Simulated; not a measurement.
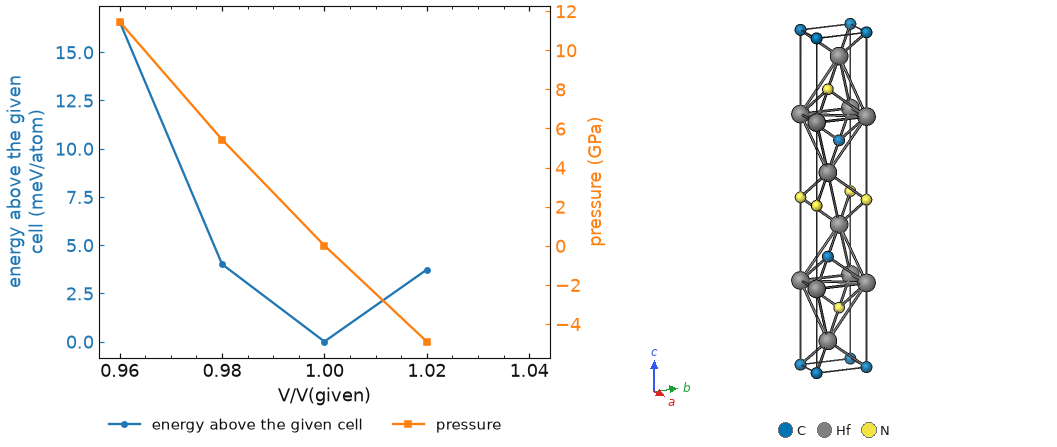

The plot gives the computed energy above the given cell and pressure against V/V(given) for Hf₂CN, space group R-3m (No. 166). The conventional cell is drawn beside the plot.

Structure:
```yaml
crystal:
  lattice:
    - [1.61753, 0.93388, 5.29121]
    - [-1.61753, 0.93388, 5.29121]
    - [0.00000, -1.86777, 5.29121]
  atoms:
    - { symbol: C, position: [0.00000, 0.00000, 0.00000] }
    - { symbol: Hf, position: [0.74861, 0.74861, 0.74861] }
    - { symbol: Hf, position: [0.25139, 0.25139, 0.25139] }
    - { symbol: N, position: [0.50000, 0.50000, 0.50000] }
```

Method: plane-wave density functional theory, PAW datasets, Gaussian smearing 0.05 eV: equation of state, the given zero-pressure cell scaled in volume with shape and atoms relaxed (as far as symmetry leaves them free). Level: PBE with D3(BJ)-ATM, no spin polarisation. The state reached is without moments.

exact exchange fraction 0; fraction rule fixed; exchange screening 0 1/Å; wave cutoff 420 eV; k mesh 8×8×8.

V(given) is 11.99 Å³/atom.

The point at V/V(given) 1.04 is left out of the plot. What does the calculation give there?

```tsv
V/V(given)	energy above the given cell (meV/atom)	pressure (GPa)
1.04	14.45	-9.32
```

Keep in mind: no spin-orbit coupling, which matters for these elements.

Time and hardware: 5 of the runs behind this (inputs of 4 atoms) took 4.6 to 14 s of wall time each (median 12 s), on 4 threads of Arm Neoverse V1. Launch command: `dft run input.yaml --threads 4 --pin off --max-ram 8192MiB --backend cpu --events-out ev --progress --plain --runs-dir out`. The hosts were shared, so the times are rough. The program was a development build.
